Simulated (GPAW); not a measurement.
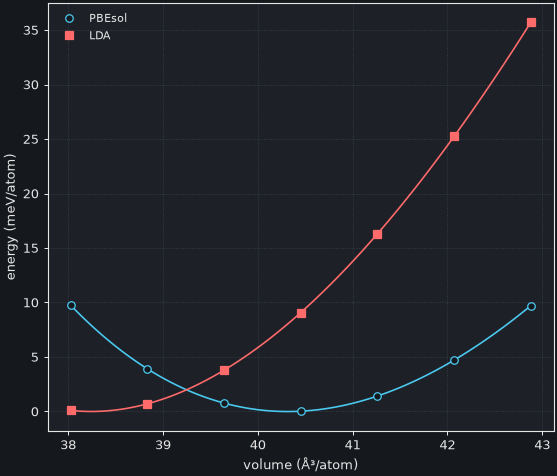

Plotted: energy against volume, with one curve for each functional, for CsPbBr₃ (space group Pm-3m).

Calculation (GPAW 26.7.0): PAW DFT in plane waves, on a grid or in atomic orbitals, no spin polarisation; energies at scaled volumes of the given cell, shape and fractions fixed, counted from the fit's minimum, third-order Birch-Murnaghan fit. All runs: no spin polarisation.

```csv
setting,value
k mesh,5×5×5
occupations,Fermi–Dirac
smearing width,0.05 eV
wave cutoff,600 eV
```

Settings that differ: PBEsol: potentials PAW-data-sets-made-by gpaw-setup-for-the-functional; LDA: potentials GPAW-PAW-data-sets-(gpaw-data-1.2.1).

Q: Order the curves by fitted equilibrium volume, smallest first.

A: LDA 38.244, PBEsol 40.316 Å³/atom.

Q: Order the curves by fitted bulk modulus, smallest first.

A: PBEsol 21.5, LDA 25.4 GPa.

Keep in mind: spin-orbit coupling left out, heavy elements.

Wall time of the runs with 5 atoms in the input: LDA equation of state, 2.2 min; PBEsol equation of state, 2.2 min. They ran on one thread of AMD EPYC 9R45 (Zen 5). Each time covers all that its run computed. The hosts were shared, so the times are rough.
